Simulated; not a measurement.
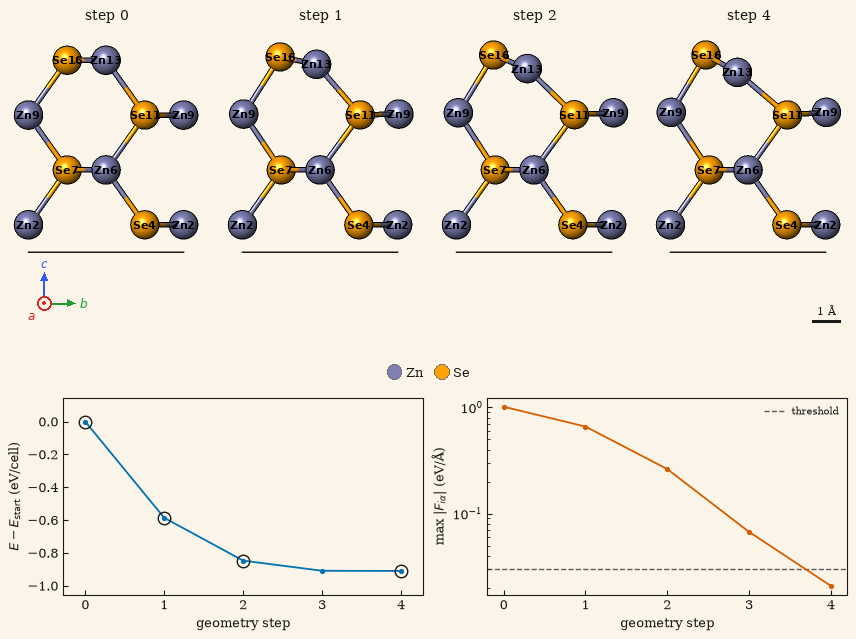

Frames of a constrained relaxation of a slab of composition ZnSe (cut from the F-43m phase), marked on the history of the run. Style: ball-and-stick. Shown: the cell of the calculation, outlined in the plane, without the vacuum (origin shifted), along the a axis.

Case: clean slab, lower planes held. The slab is the (1 1 0) face of ZnSe. 8 atoms are held fixed.

The calculation used an electronic-structure code, DFT PBE+D3(BJ), scalar-relativistic, plane waves, PAW. Settings: plane-wave cutoff 420 eV; k-point mesh 2 × 3 × 1; occupations gaussian; smearing width 0.05 eV; no spin polarisation; dipole correction; atoms relaxed in a fixed cell; force threshold 0.03 eV/Å; at most 70 steps.

### What happens along the run?

The largest moves, 0.59 Å, are those of Zn atoms. By element the largest moves are Zn 0.59 Å, Se 0.23 Å. The lattice vectors keep their values. Near-neighbour distances that change, for instance: Se–Zn 2.449 → 2.516 Å, Se–Zn 2.449 → 2.394 Å, Se–Zn 2.449 → 2.466 Å, Se–Zn 2.449 → 2.443 Å. Bond angles that change, for instance: Zn–Se–Zn 109.5° → 91.2°, Zn–Se–Zn 109.5° → 94.9°, Se–Zn–Se 109.5° → 122.6°. Over 4 geometry steps the energy falls by 0.909 eV per cell of the calculation. Largest force component left free by the constraints: 1 eV/Å at the start, 0.021 eV/Å at the end. The run took 3.2 min on 4 threads of Intel(R) Xeon(R) Processor @ 2.50GHz (Skylake/Cascade Lake), on a shared host, peak memory 2.2 GiB. From step 0 to 1: Zn atoms move most (0.19 Å), energy −0.586 eV per cell of the calculation. From step 1 to 2: Zn atoms move most (0.19 Å), energy −0.261 eV per cell of the calculation. From step 2 to 4: Zn atoms move most (0.20 Å), energy −62.8 meV per cell of the calculation.
